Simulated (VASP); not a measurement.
System: fcc Ti, space group Fm-3m, 1 atom in the primitive cell.

```xyz
1
Lattice="0.0000 2.0300 2.0300 2.0300 0.0000 2.0300 2.0300 2.0300 0.0000" Properties=species:S:1:pos:R:3 pbc="T T T"
Ti    0.0000    0.0000    0.0000
```

Computed with VASP 6.6.1: PBE with MBD-FI dispersion, VASP PAW PBE potentials, release 64 (Ti_sv), no spin polarisation, no spin-orbit coupling, 11×11×11 k mesh in the self-consistent step, 520 eV cutoff, Methfessel-Paxton smearing of 0.2 eV.

What will the density of states look like?

It is a metal. The density of states at the Fermi level is about 1.7 per eV and cell (mean within 0.25 eV). By projected weight, the states within 0.3 eV of the Fermi level are Ti d (89 %). The tallest peak in the window is at 3.7 eV; by projected weight it is Ti d almost alone (inside the spheres).

The density of states was taken on a 17×17×17 mesh. With so many states at the Fermi level a magnetic or distorted state may lie lower. This isn't the form of Ti at room conditions, which is hcp.

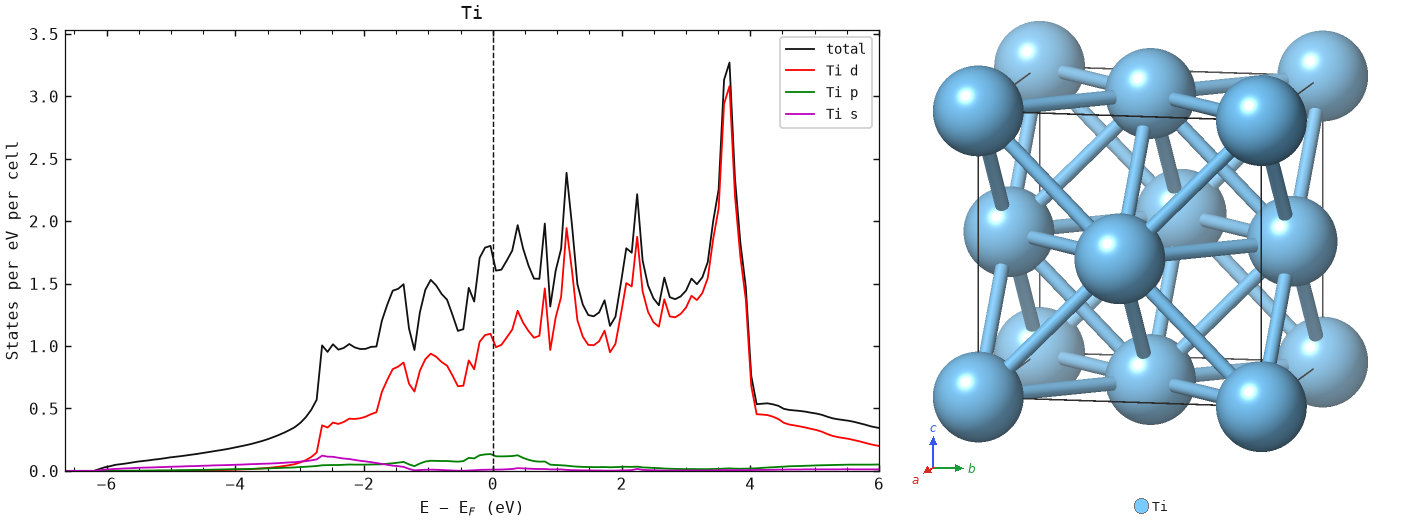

Density of states, beside the structure. Energies are counted from the Fermi level. The partial curves are projected inside the PAW spheres; the rest of the total lies in parts that aren't drawn and between the spheres.

Timing: the VASP run behind this took 61 s (wall time) on one MPI rank of Intel Xeon Platinum 8488C (Sapphire Rapids). Command: `mpirun -np 1 vasp_std > vasp.out`. The host was shared, so the time is rough.
